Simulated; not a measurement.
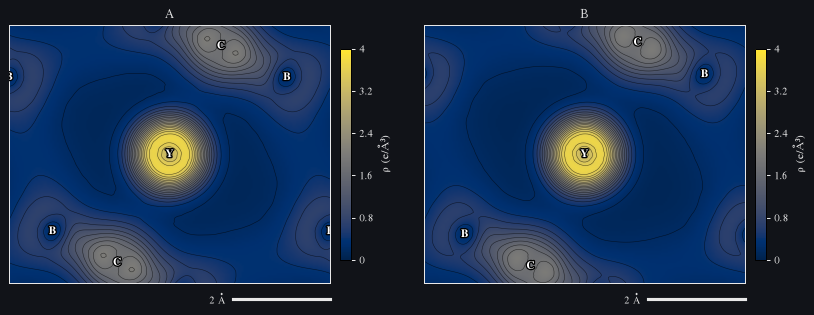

YNi₂B₂C. The valence electron density of two cells that differ in size, on the (11̄0) plane of each (indices in the axes of the calculation cell), at one length scale and on one colour scale: B has 11.6 Å³ an atom and A 10.6.

Space group I4/mmm; a structure from a database of computed crystals, not necessarily the ambient phase; computed without spin polarisation.

Theory: DFT PBEsol, scalar-relativistic, plane waves, PAW.

In a PAW calculation such maps are meaningful between the atoms, not at the nuclei.

Q: What changes from the larger cell to the smaller?

A: From the larger cell to the smaller, Y–B goes from 2.97 to 2.89 Å, and the density at its midpoint from 0.17 to 0.19 e/Å³; Y–C goes from 2.55 to 2.48 Å, and the density at its midpoint from 0.28 to 0.33 e/Å³; B–C goes from 1.52 to 1.49 Å; the pressure goes from −16 to 0.0 GPa.

Timing: of two timed runs behind this (inputs of 6 atoms), the shorter needed 25 s of wall time and the longer 1.8 min, on 2 threads of AMD EPYC 9R45 (Zen 5) or Arm Neoverse V2. The hosts were shared with other jobs. The program was a development build.
